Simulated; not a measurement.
LiTiTe$_{2}$: single-point calculation

- system: LiTiTe$_{2}$ (P-3m1, 4 atoms in the cell)
- method: DFT PBE, scalar-relativistic, plane waves, PAW, no spin polarisation

The structure derives from a Materials Project entry. It belongs to a series of runs on one base structure; here: structure listed in a database for this formula (P-3m1, No. 164). Figures and captions count atoms from 1; the log counts them from 0 in places.

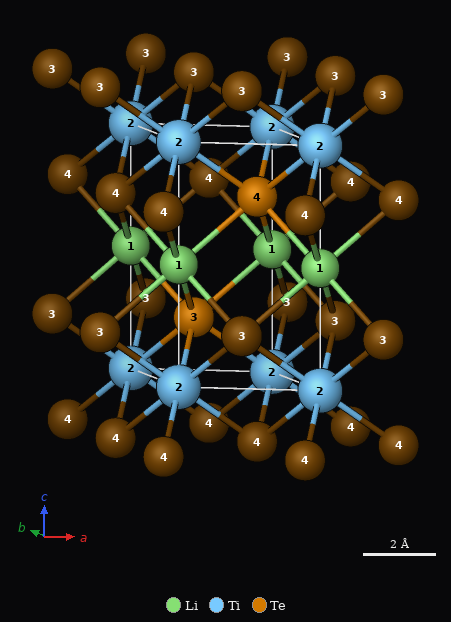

Fig. 1: The structure (ball-and-stick view of the cell of the calculation, seen slightly off an axis; neighbours outside the cell are drawn fainter; atoms are numbered from 1 in the order of the input). An atom can appear more than once, as a periodic image. Near neighbours in the periodic cell (some may lie outside the picture): Li has 6 Te at 2.93 Å; Ti has 6 Te at 2.83 Å; Te has 3 Li at 2.93 Å and 3 Ti at 2.83 Å.

**The input**
```yaml
crystal:
  lattice:
    - [4.0021455302, 0.0, 0.0]
    - [-2.0010727651, 3.4659596988, 0.0]
    - [0.0, 0.0, 6.87854798]
  atoms:
    - { symbol: Li, position: [0.0, 0.0, 0.5] }
    - { symbol: Ti, position: [0.0, 0.0, 0.0] }
    - { symbol: Te, position: [0.33333333, 0.66666667, 0.23863635] }
    - { symbol: Te, position: [0.66666667, 0.33333333, 0.76136365] }
basis:
  ecutwfc: 420
kpoints:
  mp_grid: { grid: [6, 6, 4] }
hamiltonian:
  xc: pbe
scf:
  occupations: { method: gaussian, width: 0.1 }
  lower_state_search: "off"
output:
  forces: true
  stress: true
  eigenvalues: true
```

Run on 1 thread of Arm Neoverse V1, 24 GiB of memory available, shared host.

Run as:
```bash
dft run input.yaml --threads 1 --pin off --max-ram 2560MiB --backend cpu --events-out ev --progress --plain --runs-dir out
```

**The program's output**
```
Engine: dft, aarch64-unknown-linux-gnu
Pseudopotentials: kind: paw
Pseudopotential: Li, paw, valence charge 3, recommended cutoff 420 eV (normal), Li.paw
Pseudopotential: Ti, paw, valence charge 12, recommended cutoff 420 eV (normal), Ti.paw
Pseudopotential: Te, paw, valence charge 16, recommended cutoff 420 eV (normal), Te.paw
Functional definition: PBE
  parameter kappa = 0.804
  parameter beta = 0.06672455060314922
  exchange = pbe_x(kappa = kappa, mu = beta*pi^2/3)
  correlation = pbe_c(beta = beta)
Crystal: 4 atoms, lattice volume = 95.414 Å³
Basis set: ecut = 420 eV, 1883 PW (Γ), exchange–correlation on 54×54×96 points (8 copies of the dense FFT grid, shifted against one another)
Bands: 29, of which v1, the nominal top of the filled ones, is band 24 counted from 1 (23 counted from 0)
Symmetry: 12 space group operations
Space group: P-3m1 (ITA 164), of the structure as read, at distance tolerance 4.6e-5 Å
k-points: 24 of 144
Non-local potential: Li, projectors of the file, l = 0: 3, l = 1: 2, l = 2: 1
Non-local potential: Ti, projectors of the file, l = 0: 3, l = 1: 2, l = 2: 3, l = 3: 1
Non-local potential: Te, projectors of the file, l = 0: 2, l = 1: 2, l = 2: 2, l = 3: 2
PAW form: soft (Blöchl's): semilocal exchange-correlation on the pseudo side does not see the compensation charge
PAW one-centre angular grid: Li, 110 points (default); XC on 64 Gauss nodes
PAW one-centre angular grid: Ti, 590 points (default); XC on 64 Gauss nodes
PAW one-centre angular grid: Te, 590 points (default); XC on 64 Gauss nodes
Initial density: superposition of atomic densities (neutral atoms: chi_scale 0, normalization atom), corrected by the library's trained network
Initial wavefunctions: pseudopotential atomic-orbital guess
Functional: x = pbe(κ = 0.804, μ = 0.2195149727645171), c = pbe(β = 0.06672455060314922)
SCF iter   1: F=—  HF=-16667.551318 eV  |F-HF|=—  |Δ(HF+E_count)|=         —  Δρ=2.16e-3  dr2=2.88e-3  ethr=1.77e-3  ⟨swp⟩=6.2  Hψ=3072  notcnv=0
preconditioner: auto → Kerker (q_TF=auto, 2.425 Å⁻¹)  [metal: Δε(μ)=0.002 eV  Ē_g=6.484 eV  σ=0.100 eV  W_gap=0.01  n_scr=22 (ndim 8)  ℏωp=15.7 eV  f_vac=0.001  D(μ)=5.00/eV (n_scr^D=36)]
SCF iter   2: F=—  HF=-16667.550802 eV  |F-HF|=—  |Δ(HF+E_count)|=   5.15e-4  Δρ=1.21e-3  dr2=7.17e-4  ethr=6.12e-6  ⟨swp⟩=2.0  Hψ=1376  notcnv=0
SCF iter   3: F=—  HF=-16667.551131 eV  |F-HF|=—  |Δ(HF+E_count)|=   3.29e-4  Δρ=4.12e-4  dr2=8.93e-5  ethr=1.53e-6  ⟨swp⟩=2.0  Hψ=1203  notcnv=0
SCF iter   4: F=—  HF=-16667.551167 eV  |F-HF|=—  |Δ(HF+E_count)|=   3.64e-5  Δρ=1.35e-4  dr2=1.24e-5  ethr=1.90e-7  ⟨swp⟩=2.2  Hψ=952  notcnv=0
SCF iter   5: F=—  HF=-16667.551168 eV  |F-HF|=—  |Δ(HF+E_count)|=   8.35e-7  Δρ=2.84e-5  dr2=1.24e-6  ethr=2.65e-8  ⟨swp⟩=2.0  Hψ=1201  notcnv=0
SCF iter   6: F=—  HF=-16667.551168 eV  |F-HF|=—  |Δ(HF+E_count)|=   1.19e-7  Δρ=1.12e-5  dr2=1.10e-7  ethr=2.64e-9  ⟨swp⟩=2.0  Hψ=884  notcnv=0
SCF iter   7: F=-16667.551168 eV  HF=-16667.551168 eV  |F-HF|=2.60e-9  |Δ(HF+E_count)|=   1.72e-8  Δρ=1.75e-6  dr2=8.41e-9  ethr=2.13e-10  ⟨swp⟩=7.1  Hψ=2643  notcnv=0
SCF 1 converged in 7 iterations: F = -16667.551168 eV  dr2 = 8.41e-9
  greatest PAW one-centre occupation: 1.000 electrons in one spin orbital (limit 2), on the Li atom at site 0 (counted from 0), in its partial waves of l = 0
SCF converged after 7 iterations
Free energy (F): -16667.551168 eV
Harris-Foulkes:  -16667.551168 eV  (|F-HF|=2.60e-9)
Internal energy: -16667.526106 eV  (E = F + TS)
E sigma→0 (E₀):  -16667.538637 eV
Entropy (-TS):   -0.025062 eV (-6.266 meV/atom)
Fermi energy:    9.450846 eV
--- Per-component energies (eV) ---
  E_band       = -788.181127
  E_kinetic    = 654.347072
  E_local      = -3849.210569  (includes V_loc(G=0)·N_el)
  E_nonlocal   = -643.884368
  E_hartree    = 2170.361342
  E_xc         = -357.045852
  E_vxc        = -344.556577  (∫ρ·V_xc dr)
  E_paw        = -10394.629624  (= ΣΔE_a)
  E_vpaw       = -945.595595  (= ΣTr[D̂ρ^β])
  E_aug_tail   = -0.000165  (compensation charges beyond the density's cutoff)
  E_ewald      = -4247.463942
  E_smearing   = -0.025062  (= −TS)
  E_closure    = -0.000000  (closes the sum)
  Σ components = -16667.551168   (vs F -16667.551168, Δ=0.00e0)
--- Forces (eV/Å), atoms counted from 1 ---
  atom   1  Li     0.00000000     0.00000000     0.00000000
  atom   2  Ti    -0.00000000    -0.00000000     0.00000000
  atom   3  Te     0.00000000    -0.00000000     0.04136026
  atom   4  Te    -0.00000000     0.00000000    -0.04136026
  max |Σ_I F_I| component: 6.94e-18 eV/Å
--- Stress (GPa, compression-positive) ---
       -1.199393       0.000000      -0.000000
        0.000000      -1.199393      -0.000000
       -0.000000      -0.000000      -0.022642
  P = ⅓ Tr σ = -0.8071 GPa (-8.071 kbar)
--- Band table (eV; the first three rows and the last of 24) ---
  k-point 0: bands = ["-48.3528", "-37.4455", "-27.3673", "-27.3673", "-27.3626", "-27.3626", "-27.3550", "-27.3550", "-27.3531", "-27.3531", "-27.3450", "-27.3442", "-24.6390", "-24.6390", "-24.5174", "-2.9943", "-1.8594", "4.0785", "7.0857", "7.0857", "8.6622", "9.1397", "9.1397", "9.4679", "9.4679", "9.5393", "11.6662", "11.6662", "12.9733"]
  k-point 1: bands = ["-48.3528", "-37.4455", "-27.3676", "-27.3676", "-27.3623", "-27.3623", "-27.3550", "-27.3550", "-27.3531", "-27.3531", "-27.3449", "-27.3443", "-24.6390", "-24.6390", "-24.5174", "-2.8977", "-2.0233", "4.5374", "7.1015", "7.1015", "7.5864", "9.0908", "9.0908", "9.4596", "9.4596", "9.8454", "11.7466", "11.7466", "13.1078"]
  k-point 2: bands = ["-48.3528", "-37.4455", "-27.3678", "-27.3678", "-27.3621", "-27.3621", "-27.3550", "-27.3550", "-27.3531", "-27.3531", "-27.3447", "-27.3446", "-24.6390", "-24.6390", "-24.5174", "-2.7523", "-2.2324", "5.3560", "6.4222", "7.1178", "7.1178", "9.0459", "9.0459", "9.4468", "9.4468", "9.9286", "11.8333", "11.8333", "13.5212"]
  k-point 23: bands = ["-48.3516", "-37.4450", "-27.3662", "-27.3640", "-27.3640", "-27.3612", "-27.3540", "-27.3537", "-27.3537", "-27.3526", "-27.3418", "-27.3418", "-24.6569", "-24.6569", "-24.5063", "-1.4791", "-1.4791", "5.0190", "5.0381", "5.0381", "5.8523", "7.1152", "7.1152", "9.8235", "9.9314", "9.9314", "11.4833", "11.4833", "13.3709"]
```

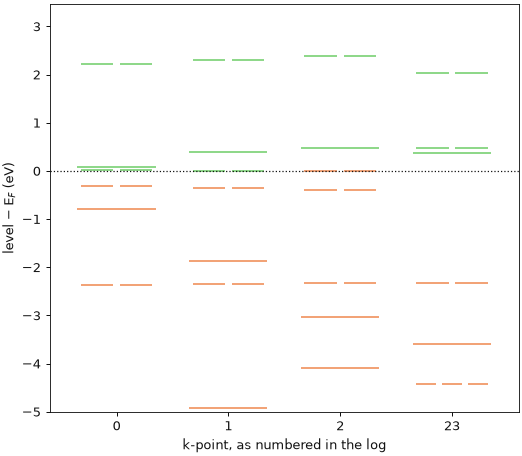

Fig. 2: Kohn–Sham levels near the Fermi level (dotted) at the few k-points that the log prints; levels within 0.02 eV of each other stand side by side. The system is metallic on the full mesh.

**Key numbers**

```csv
quantity,value
outcome,converged
space group (tolerance 0.01 Å),P-3m1 (164)
electrons treated,47
free energy,−16667.5512 eV
Fermi energy,9.451 eV
gap on the k-point mesh,none (metallic)
pressure,−0.81 GPa
largest force (length of the vector),0.041 eV/Å
wall time,4.2 s
peak memory,0.38 GiB
```
